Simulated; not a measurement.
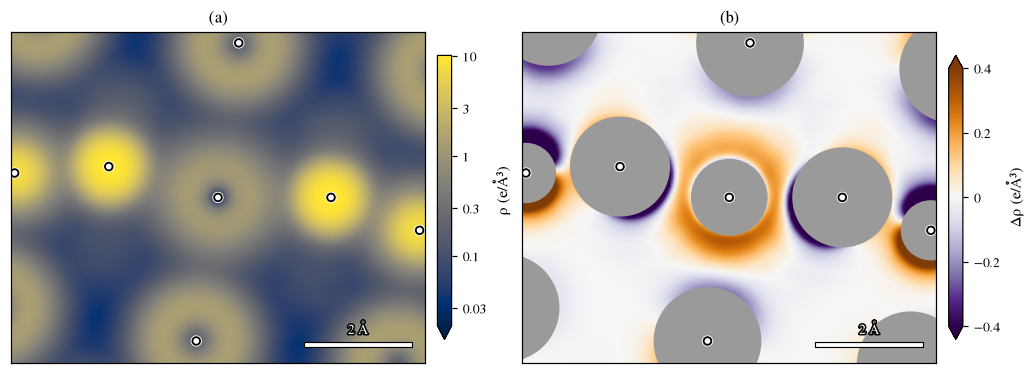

A point defect in BaTiO3, in a 40-site supercell (relaxed): (a) valence pseudo-density and (b) its difference from the perfect crystal, on a plane through the defect site (centre) and two of its neighbours; periodic copies of the defect may show near the edges. Circles mark nuclei; grey discs cover the cores in (b).

Host space group Amm2; k mesh 2×2×2, Gaussian smearing of 0.05 eV; spin-polarised. Periodic copies of the defect are only 8.0 Å apart, so its states may overlap. The defect started at one place with small seeded moments; other sites and spin states weren't tried.

Level of theory: DFT PBE, scalar-relativistic, plane waves, PAW.

Which defect is it: an oxygen vacancy, S on an oxygen site or interstitial Li?

S on an oxygen site: the site holds an atom whose density differs from that of its host twins. Counted by group, the number of valence electrons is unchanged (the map also holds the semicore shells that the PAW files keep).

Timing: 3 timed runs behind this (inputs of 40 atoms) needed 17 s to 30 min of wall time each, on 4 threads of Arm Neoverse N1. The machines were shared, so the times are rough. The program was a development build.
